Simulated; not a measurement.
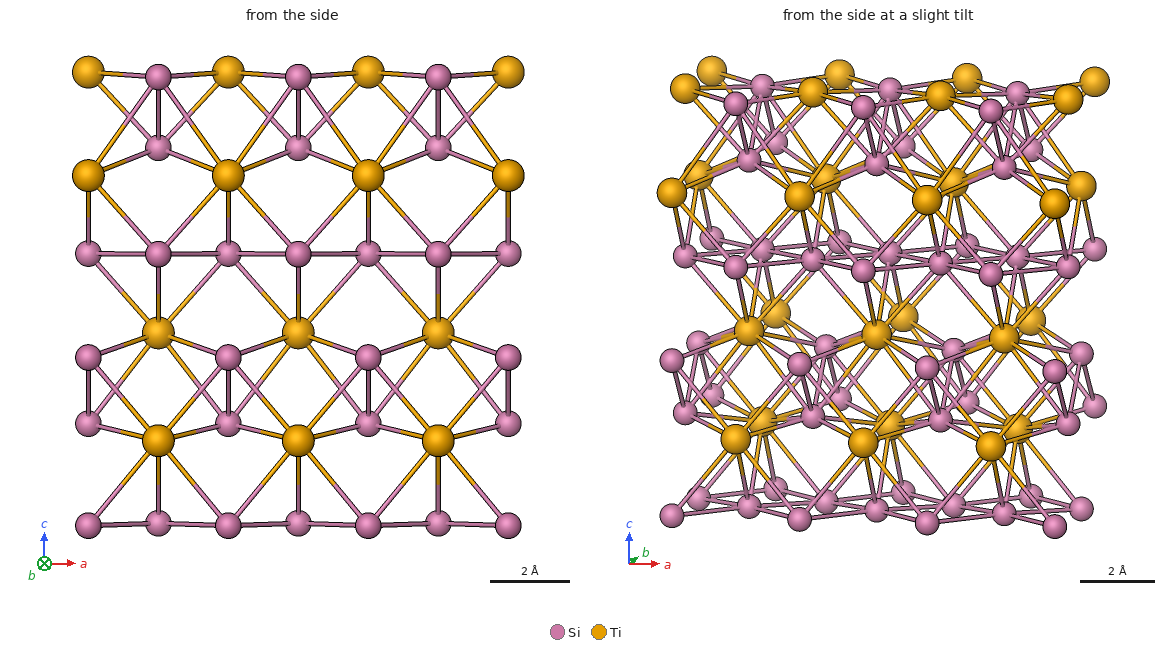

A ball-and-stick picture of a periodic slab, seen from the side and from the side at a slight tilt. The surface normal points up in side views; the vacuum is left out. 3×2 cells are drawn in the plane, with atoms at the edges repeated.

The cell holds 4 Ti, 8 Si. The slab was cut from bulk TiSi2 (Cmcm).

Which species face the vacuum on either side?

Answer. The top face ends in Si and Ti, the bottom face in Si. The faces differ, so the slab can carry a dipole.

How far does the slab extend along the normal?

Answer. About 11 Å from the lowest to the highest atom.

Along which plane was the crystal cut?

Answer. (0 1 0).

Level of theory: DFT PBE, scalar-relativistic, plane waves, PAW. Settings were E_cut = 420 eV, a 10×10×1 mesh of k-points, Gaussian smearing of 0.1 eV, no spin polarisation.

Predict the work functions of both surfaces.

Answer. 3.67 eV at the top and 5.13 eV at the bottom.

The model was built from a structure based on an entry of the Materials Project, from which, or from its relaxed cell, a slab was cut. The atoms were relaxed in a fixed cell with DFT PBE, scalar-relativistic, plane waves, PAW.

Timing: the PBE relaxation behind this (12 atoms in its input) took 7.2 min of wall time on one thread of Intel Xeon Platinum 8375C (Ice Lake), with a peak memory of 0.79 GiB. Launch command: `dft run input.yaml --threads 1 --pin off --max-ram 2560MiB --backend cpu --events-out ev --progress --plain --runs-dir out`. The host was shared, so the time is rough. The program was a development build.
